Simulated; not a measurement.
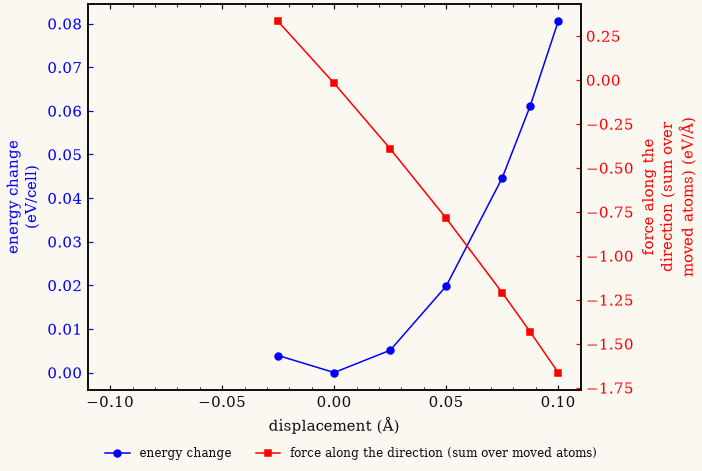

The picture above shows the energy change and force along the direction (sum over moved atoms) against displacement for ZnO, space group P6_3mc (No. 186).

Structure:
```
CELL_PARAMETERS angstrom
3.24940 0.00000 0.00000
-1.62470 2.81406 0.00000
0.00000 0.00000 5.20380
ATOMIC_POSITIONS crystal
Zn 0.33333 0.66667 0.00000
Zn 0.66667 0.33333 0.50000
O 0.33333 0.66667 0.38210
O 0.66667 0.33333 0.88210
```

How it was computed, with an electronic-structure code: all atoms of one element of a crystal moved along a line, all else fixed, by plane-wave density functional theory with PAW datasets, free energies less that of the undisturbed cell; scalar-relativistic. Level: PBE, no spin polarisation.

wave cutoff 420 eV; k mesh 12×12×6; occupations Gaussian; smearing width 0.05 eV; k shift (0, 0, 0) (mesh steps); start as given; moved element Zn; direction (−0.8231, −0.4752, −0.3108) (Cartesian unit vector).

The points at displacement −0.1000 Å, −0.0750 Å and −0.0500 Å are left out of the plot. What values does the calculation give there?

| displacement (Å) | energy change (eV/cell) | force along the direction (sum over moved atoms) (eV/Å) |
| --- | --- | --- |
| −0.1000 | 0.0657 | 1.30 |
| −0.0750 | 0.0372 | 0.99 |
| −0.0500 | 0.0165 | 0.67 |

Caveats: reference crystal is not relaxed.

Cost: 10 of the runs behind this (PBE single point; inputs of 4 atoms) took 9.7 to 54 s of wall time each (median 37 s), on one thread of AMD EPYC 7R43 (Zen 3) or Intel Xeon at 2.5 GHz (Skylake/Cascade Lake). Launch command: `dft run input.yaml --threads 1 --pin off --max-ram 2560MiB --backend cpu --events-out ev --progress --plain --runs-dir out`. The hosts were shared with other jobs. The program was a development build.
